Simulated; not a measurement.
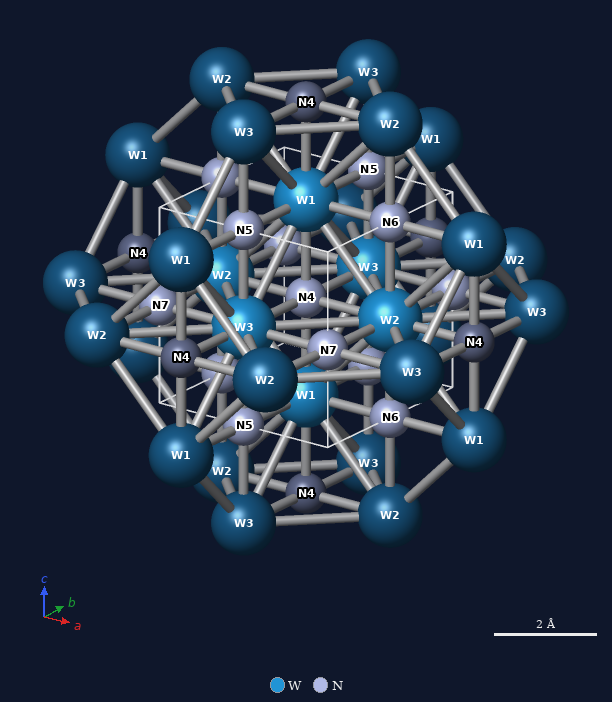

The structure of run 1 (ball-and-stick view of the cell of the calculation, seen at an oblique angle; neighbours outside the cell are drawn fainter; atoms are numbered from 1 in the order of the input). Near neighbours in the crystal (not all of them lie inside the picture): W has 6 N at 2.06 Å and 8 W at 2.91 Å; N has 6 W at 2.06 Å; N has 4 W at 2.06 Å.

## W₃N₄: a changed input and its effect

System: W₃N₄ (7 atoms in the cell).
Method of run 1: DFT LDA, scalar-relativistic, plane waves, PAW, no spin polarisation.

The structure derives from an entry of the Crystallography Open Database. Text and figures count atoms from 1; the logs count them from 0 in places.

### The input, run 1
```yaml
crystal:
  lattice:
    - [4.122, 0.0, 0.0]
    - [0.0, 4.122, 0.0]
    - [0.0, 0.0, 4.122]
  atoms:
    - { symbol: W, position: [0.5, 0.5, 0.0] }
    - { symbol: W, position: [0.0, 0.5, 0.5] }
    - { symbol: W, position: [0.5, 0.0, 0.5] }
    - { symbol: "N", position: [0.5, 0.5, 0.5] }
    - { symbol: "N", position: [0.5, 0.0, 0.0] }
    - { symbol: "N", position: [0.0, 0.5, 0.0] }
    - { symbol: "N", position: [0.0, 0.0, 0.5] }
basis:
  ecutwfc: 420
kpoints:
  mp_grid: { grid: [10, 10, 10] }
hamiltonian:
  xc: lda
scf:
  occupations: { method: gaussian, width: 0.1 }
output:
  forces: true
  stress: true
  eigenvalues: true
relax:
  adjacent_minimum: "off"
  f_tol: 0.01
  max_steps: 60
  cell: { stress_tol: 0.05 }
```

Command:
```bash
dft run input.yaml --threads 2 --pin off --max-ram 5120MiB --backend cpu --events-out ev --progress --plain --runs-dir out
```

Hardware: 2 threads of Intel Xeon @ 2.50GHz (Skylake/Cascade Lake), 189 GiB of memory available, shared host.

### Output, shortened to warnings, some set-up lines, iterations and results (run 1)
```
Basis set: ecut = 420 eV, 1357 PW (Γ)
Symmetry: 48 space group operations
k-points: 56 of 1000
Initial density: superposition of atomic densities (neutral atoms: chi_scale 0, normalization atom), corrected by the library's trained network
[...]
SCF iter   1: F=—  HF=-31887.036125 eV  |F-HF|=—  |Δ(HF+E_count)|=         —  Δρ=1.77e-2  dr2=2.30e-1  ethr=1.77e-3  ⟨swp⟩=7.0  Hψ=9029  notcnv=0
SCF iter   2: F=—  HF=-31887.043773 eV  |F-HF|=—  |Δ(HF+E_count)|=   7.65e-3  Δρ=1.94e-2  dr2=2.84e-1  ethr=3.71e-4  ⟨swp⟩=2.3  Hψ=3948  notcnv=0  defer=54
SCF iter   3: F=—  HF=-31886.986252 eV  |F-HF|=—  |Δ(HF+E_count)|=   5.75e-2  Δρ=2.27e-3  dr2=4.33e-3  ethr=3.71e-4  ⟨swp⟩=2.0  Hψ=3405  notcnv=0  defer=54
SCF iter   4: F=—  HF=-31886.985383 eV  |F-HF|=—  |Δ(HF+E_count)|=   8.68e-4  Δρ=4.60e-4  dr2=1.94e-4  ethr=6.99e-6  ⟨swp⟩=2.0  Hψ=3134  notcnv=0  defer=50
SCF iter   5: F=—  HF=-31886.985329 eV  |F-HF|=—  |Δ(HF+E_count)|=   5.43e-5  Δρ=5.82e-5  dr2=1.14e-6  ethr=3.12e-7  ⟨swp⟩=2.0  Hψ=3173  notcnv=0  defer=50
[... 41 lines ...]
SCF iter   3: F=—  HF=-31887.038765 eV  |F-HF|=—  |Δ(HF+E_count)|=  9.28e-10  Δρ=1.71e-6  dr2=2.43e-9  ethr=9.77e-12  ⟨swp⟩=2.0  Hψ=3128  notcnv=0
SCF iter   4: F=—  HF=-31887.038765 eV  |F-HF|=—  |Δ(HF+E_count)|=  4.18e-10  Δρ=5.39e-7  dr2=2.43e-10  ethr=3.92e-12  ⟨swp⟩=2.3  Hψ=2850  notcnv=0
SCF iter   5: F=-31887.038765 eV  HF=-31887.038765 eV  |F-HF|=1.82e-11  |Δ(HF+E_count)|=  5.46e-11  Δρ=1.56e-7  dr2=1.78e-11  ethr=1.00e-12  ⟨swp⟩=6.8  Hψ=8626  notcnv=0
SCF 7 converged in 5 iterations: F = -31887.038765 eV  dr2 = 1.78e-11
relax step   7: F+E_penalty+E_count = -31887.03876537 eV  Δ(F+E_penalty+E_count) = -2.268e-4 eV  max|allowed force component| = 1.681e-29 eV/Å  Δτ_max = 0.0000 Å  P = +0.003 …
basis re-selected at this cell: Δ(F+E_penalty+E_count) = -2.268e-4 eV, ΔP = +0.001 GPa vs the last step (what re-selecting the basis moved, of the pressure what is left beyond the Pulay correction that the steps carried, after the strain that the cell walked since its last selection, with what the …
SCF converged after 5 iterations
Free energy (F): -31887.038765 eV
Harris-Foulkes:  -31887.038765 eV  (|F-HF|=1.82e-11)
Internal energy: -31887.025921 eV  (E = F + TS)
E sigma→0 (E₀):  -31887.032343 eV
Entropy (-TS):   -0.012844 eV (-1.835 meV/atom)
Fermi energy:    19.454418 eV
--- Per-component energies (eV) ---
  E_band       = -262.047329
  E_kinetic    = 1887.878165
  E_local      = -2898.544797  (includes V_loc(G=0)·N_el)
  E_nonlocal   = 204.699830
  E_hartree    = 1019.744842
  E_xc         = -1036.024751
  E_vxc        = -1024.580277  (∫ρ·V_xc dr)
  E_paw        = -25401.349298  (= ΣΔE_a)
  E_vpaw       = -470.990241  (= ΣTr[D̂ρ^β])
  E_aug_tail   = 0.000223  (compensation charges beyond the density's cutoff)
  E_ewald      = -5664.599769
  E_core_change = 1.169635  (= ΣΔE_core)
  E_smearing   = -0.012844  (= −TS)
  E_closure    = 0.000000  (closes the sum)
  Σ components = -31887.038765   (vs F -31887.038765, Δ=0.00e0)
--- Forces (eV/Å), atoms counted from 1 ---
  atom   1  W     -0.00000000     0.00000000     0.00000000
  atom   2  W     -0.00000000     0.00000000    -0.00000000
  atom   3  W      0.00000000     0.00000000     0.00000000
  atom   4  N      0.00000000    -0.00000000     0.00000000
  atom   5  N     -0.00000000     0.00000000    -0.00000000
  atom   6  N     -0.00000000    -0.00000000    -0.00000000
  atom   7  N      0.00000000     0.00000000     0.00000000
  max |Σ_I F_I| component: 1.49e-29 eV/Å
--- Stress (GPa, compression-positive) ---
        0.003137       0.000000      -0.000000
        0.000000       0.003137       0.000000
       -0.000000       0.000000       0.003137
  P = ⅓ Tr σ = 0.0031 GPa (0.031 kbar)
--- Relaxed structure (5 steps of the walk, 5 accepted, 2 SCFs on fresh bases) ---
  F+E_penalty+E_count = -31887.03876537 eV   max|allowed force component| = 1.681e-29 eV/Å   (the final SCF, on the basis selected at the relaxed cell)
  cell:  # Å, volume = 71.7665 Å³
    - [4.155665581954438, 1.3782436164521155e-33, 3.831798118520438e-34]
[...]
```

The input of run 2 differs as follows (lines with − go, lines with + come):
```diff
-  ecutwfc: 420
+  ecutwfc: 500
-  xc: lda
+  xc: r2scan
```

Predict how the results change.

The total energies belong to different methods, so their difference says nothing on which is more stable or more accurate. The volume per atom goes from 10.25 to 10.54 Å³. The functional changes from LDA to r2SCAN. The SCF takes 31 iterations over all geometry steps against 37.

### Output, shortened to warnings, some set-up lines, iterations and results (run 2)
```
Basis set: ecut = 500 eV, 1791 PW (Γ), exchange–correlation on 128×128×128 points (64 copies of the dense FFT grid, shifted against one another)
Symmetry: 48 space group operations
k-points: 56 of 1000
Initial density: superposition of atomic densities (neutral atoms: chi_scale 0, normalization atom), corrected by the library's trained network
[...]
SCF iter   1: F=—  HF=-32731.537618 eV  |F-HF|=—  |Δ(HF+E_count)|=         —  Δρ=9.75e-3  dr2=3.77e-2  dr2_τ=6.95e-1  ethr=1.77e-3  ⟨swp⟩=7.2  Hψ=9256  notcnv=0
SCF iter   2: F=—  HF=-32731.788837 eV  |F-HF|=—  |Δ(HF+E_count)|=   2.51e-1  Δρ=4.08e-3  dr2=1.06e-2  dr2_τ=1.81e-3  ethr=6.08e-5  ⟨swp⟩=2.0  Hψ=4475  notcnv=0  defer=52
SCF iter   3: F=—  HF=-32731.790600 eV  |F-HF|=—  |Δ(HF+E_count)|=   1.76e-3  Δρ=2.97e-3  dr2=6.56e-3  dr2_τ=1.15e-3  ethr=1.71e-5  ⟨swp⟩=2.0  Hψ=3087  notcnv=0  defer=52
SCF iter   4: F=—  HF=-32731.789574 eV  |F-HF|=—  |Δ(HF+E_count)|=   1.03e-3  Δρ=6.23e-4  dr2=2.87e-4  dr2_τ=2.88e-5  ethr=1.06e-5  ⟨swp⟩=2.0  Hψ=2913  notcnv=0  defer=52
SCF iter   5: F=—  HF=-32731.789563 eV  |F-HF|=—  |Δ(HF+E_count)|=   1.16e-5  Δρ=1.97e-4  dr2=2.76e-5  dr2_τ=2.76e-6  ethr=4.63e-7  ⟨swp⟩=2.0  Hψ=3109  notcnv=0  defer=52
[... 31 lines ...]
SCF iter   4: F=—  HF=-32732.032828 eV  |F-HF|=—  |Δ(HF+E_count)|=   3.30e-8  Δρ=5.56e-6  dr2=2.06e-8  dr2_τ=7.84e-10  ethr=2.94e-10  ⟨swp⟩=2.0  Hψ=2627  notcnv=0
SCF iter   5: F=—  HF=-32732.032828 eV  |F-HF|=—  |Δ(HF+E_count)|=   4.07e-9  Δρ=1.32e-6  dr2=1.22e-9  dr2_τ=2.69e-11  ethr=3.33e-11  ⟨swp⟩=2.0  Hψ=3020  notcnv=0
SCF iter   6: F=-32732.032828 eV  HF=-32732.032828 eV  |F-HF|=2.91e-11  |Δ(HF+E_count)|=  2.40e-10  Δρ=1.92e-7  dr2=2.42e-11  dr2_τ=1.74e-12  ethr=1.00e-12  ⟨swp⟩=5.3  …
SCF 5 converged in 6 iterations: F = -32732.032828 eV  dr2 = 2.42e-11
relax step   5: F+E_penalty+E_count = -32732.03282838 eV  Δ(F+E_penalty+E_count) = -2.656e-3 eV  max|allowed force component| = 1.272e-29 eV/Å  Δτ_max = 0.0000 Å  P = +0.019 …
basis re-selected at this cell: Δ(F+E_penalty+E_count) = -2.656e-3 eV, ΔP = +0.020 GPa vs the last step (what re-selecting the basis moved, of the pressure what is left beyond the Pulay correction that the steps carried, after the strain that the cell walked since its last selection, with what the …
SCF converged after 6 iterations
Free energy (F): -32732.032828 eV
Harris-Foulkes:  -32732.032828 eV  (|F-HF|=2.91e-11)
Internal energy: -32732.019608 eV  (E = F + TS)
E sigma→0 (E₀):  -32732.026218 eV
Entropy (-TS):   -0.013220 eV (-1.889 meV/atom)
Fermi energy:    19.131240 eV
--- Per-component energies (eV) ---
  E_band       = -333.629894
  E_kinetic    = 1885.808683
  E_local      = -2944.472070  (includes V_loc(G=0)·N_el)
  E_nonlocal   = 182.341821
  E_hartree    = 1039.505206
  E_xc         = -986.599210
  E_vxc        = -1118.186997  (∫ρ·V_xc dr)
  E_paw        = -26294.459446  (= ΣΔE_a)
  E_vpaw       = -477.385976  (= ΣTr[D̂ρ^β])
  E_aug_tail   = -0.000062  (compensation charges beyond the density's cutoff)
  E_vtau       = 59.254318  (kinetic-family band-sum trace: ∫τ·v_τ [+ j·A + Jᵃ·Aᵃ] dr)
  E_ewald      = -5612.262425
  E_core_change = -1.882105  (= ΣΔE_core)
  E_smearing   = -0.013220  (= −TS)
  E_closure    = 0.000000  (closes the sum)
  Σ components = -32732.032828   (vs F -32732.032828, Δ=0.00e0)
--- Forces (eV/Å), atoms counted from 1 ---
  atom   1  W     -0.00000000    -0.00000000     0.00000000
  atom   2  W      0.00000000    -0.00000000    -0.00000000
  atom   3  W     -0.00000000     0.00000000    -0.00000000
  atom   4  N      0.00000000    -0.00000000     0.00000000
  atom   5  N      0.00000000    -0.00000000    -0.00000000
  atom   6  N     -0.00000000    -0.00000000    -0.00000000
  atom   7  N     -0.00000000     0.00000000     0.00000000
  max |Σ_I F_I| component: 2.43e-29 eV/Å
--- Stress (GPa, compression-positive) ---
        0.018545      -0.000000      -0.000000
       -0.000000       0.018545      -0.000000
       -0.000000      -0.000000       0.018545
  P = ⅓ Tr σ = 0.0185 GPa (0.185 kbar)
--- Relaxed structure (4 steps of the walk, 4 accepted, 1 SCFs on fresh bases) ---
  F+E_penalty+E_count = -32732.03282838 eV   max|allowed force component| = 1.272e-29 eV/Å   (the final SCF, on the basis selected at the relaxed cell)
  cell:  # Å, volume = 73.7931 Å³
[...]
```

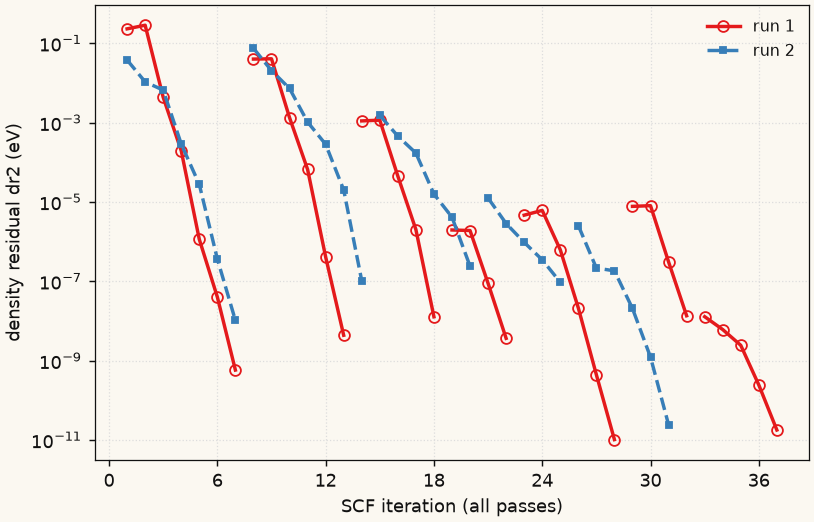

Convergence of the two runs: density residual dr2 against the SCF iteration. A break in a curve parts two SCF passes. Run 1 takes 37 iterations in all, and run 2 takes 31.

### The two runs side by side

| quantity | run 1 | run 2 |
| --- | --- | --- |
| outcome | converged | converged |
| free energy per atom (eV) | −4555.2913 | −4676.0047 |
| energy per atom, smearing taken to zero (eV) | −4555.2903 | −4676.0037 |
| gap on the mesh (eV) | 0.00 | 0.00 |
| pressure (GPa) | 0.00 | 0.02 |
| volume per atom (Å³) | 10.25 | 10.54 |
| largest force (eV/Å) | 0.000 | 0.000 |
| SCF iterations | 37 | 31 |
| irreducible k-points | 56 | 56 |
| wall time (shared host) | 66 s | 89 s |

For both runs: Spin–orbit coupling is left out, which matters for W.
